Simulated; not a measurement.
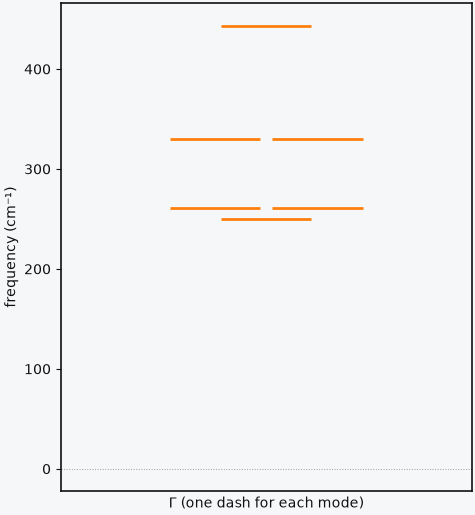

Calculation: harmonic phonon frequencies at the zone centre with atoms at rest in the given cell, without the long-range term of polar modes, the three translations left out, imaginary frequencies are negative; plane waves with PAW datasets, Γ-centred k mesh. Level: PBEsol, no spin polarisation.

wave cutoff 420 eV; k mesh 18×18×18; occupations Fermi–Dirac; smearing width 0.15 eV; pressure 0 GPa; phonon method linear response.

Starting cell:
```
CELL_PARAMETERS angstrom
-1.56239 1.56239 4.20627
1.56239 -1.56239 4.20627
1.56239 1.56239 -4.20627
ATOMIC_POSITIONS crystal
Al 0.65893 0.65893 0.00000
Al 0.34107 0.34107 0.00000
Ru 0.00000 0.00000 0.00000
```

**Figure.** Zone-centre optical phonon frequencies (the three acoustic modes are left out) for Al₂Ru, space group I4/mmm (No. 139).

No frequency is imaginary, so the structure is stable to these displacements (zone-boundary modes weren't tested here). The highest mode lies at 443.4 cm⁻¹. The optical modes lie at 250.2, 261.4 (×2), 330.3 (×2), 443.4 cm⁻¹.

Caveats: metal sensitive to the k mesh.

Input file:
```
crystal:
  lattice:
    - [-1.5623910883, 1.5623910883, 4.2062690227]
    - [1.5623910883, -1.5623910883, 4.2062690227]
    - [1.5623910883, 1.5623910883, -4.2062690227]
  atoms:
    - { symbol: Al, position: [0.6589339486, 0.6589339486, 0.0] }
    - { symbol: Al, position: [0.3410660514, 0.3410660514, 0.0] }
    - { symbol: Ru, position: [0.0, 0.0, 0.0] }
basis:
  ecutwfc: 420
kpoints:
  mp_grid: { grid: [18, 18, 18] }
hamiltonian:
  xc: pbesol
scf:
  occupations: { method: fermi_dirac, width: 0.15 }
output:
  eigenvalues: true
phonons:
  method: dfpt
  eigenvectors: true
```

Run as:
```bash
dft run input.yaml --threads 1 --pin off --max-ram 3072MiB --backend cpu --events-out ev --progress --plain --runs-dir out
```

A run of the PBEsol phonon calculation behind this needed 4.3 min of wall time on one thread of Arm Neoverse V2, with a peak memory of 1.7 GiB. The host was shared with other jobs. The program was a development build.
